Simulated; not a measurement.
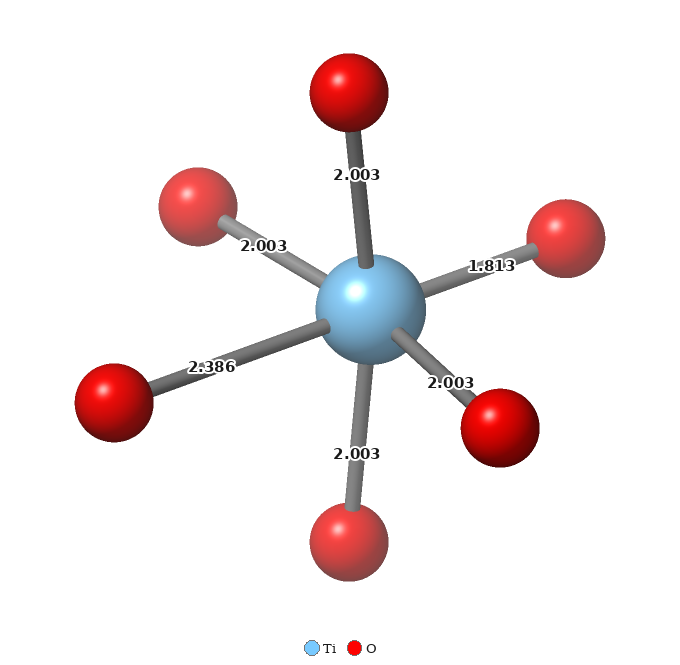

The surroundings of site Ti1 (at 0.500, 0.500, 0.472) in BaTiO$_{3}$ (P4mm), with bond lengths in Å.

Source of the atomic positions: coordinates from a relaxation with DFT, PBE, plane waves, PAW.

```
CELL_PARAMETERS angstrom
3.98611 0.00000 0.00000
0.00000 3.98611 0.00000
0.00000 0.00000 4.19804
ATOMIC_POSITIONS crystal
Ba 0.00000 0.00000 0.98956
Ti 0.50000 0.50000 0.47227
O 0.50000 0.50000 0.04051
O 0.50000 0.00000 0.52033
O 0.00000 0.50000 0.52033
```

Bond valence s = exp((R0 − d)/b), R0 fitted to published crystal structures with b = 0.37 Å; R0 in Å: Ti4+–O 1.801.

Calculate the bond-valence sum of Ti1 from the bonds drawn.

1 × 0.968 + 4 × 0.579 + 1 × 0.206 = 3.49 v.u., against a formal valence of 4: underbonded (bonds long for this ion) by 0.51.

Further R0 (Å): Ba2+–O 2.279.

And over the whole structure?

```tsv
site	x, y, z	formal valence	bond-valence sum	difference
Ba1	0.000, 0.000, 0.990	+2	2.49	0.49
Ti1	0.500, 0.500, 0.472	+4	3.51	-0.49
O1	0.500, 0.500, 0.041	−2	2.09	0.09
O2	0.500, 0.000, 0.520	−2	1.95	-0.05
```

These sums include all anions within 5 Å. The global instability index (root mean square of the differences over all atoms) is 0.31 v.u.: above 0.2, which by the usual rule of thumb marks a strained structure, or a parameter that doesn't suit the bond. Cells relaxed with PBE tend to have slightly long bonds, which would lower such sums; a cell held at other lengths needn't follow.

Time and hardware: the PBE relaxation behind this (5 atoms in its input) took 35 s of wall time on 2 threads of AMD EPYC 7R13 (Zen 3), with a peak memory of 0.56 GiB. Launch command: `dft run input.yaml --threads 2 --pin off --max-ram 29491MiB --backend cpu --events-out ev --progress --plain --runs-dir out`. The host was shared, and the program was a development build.
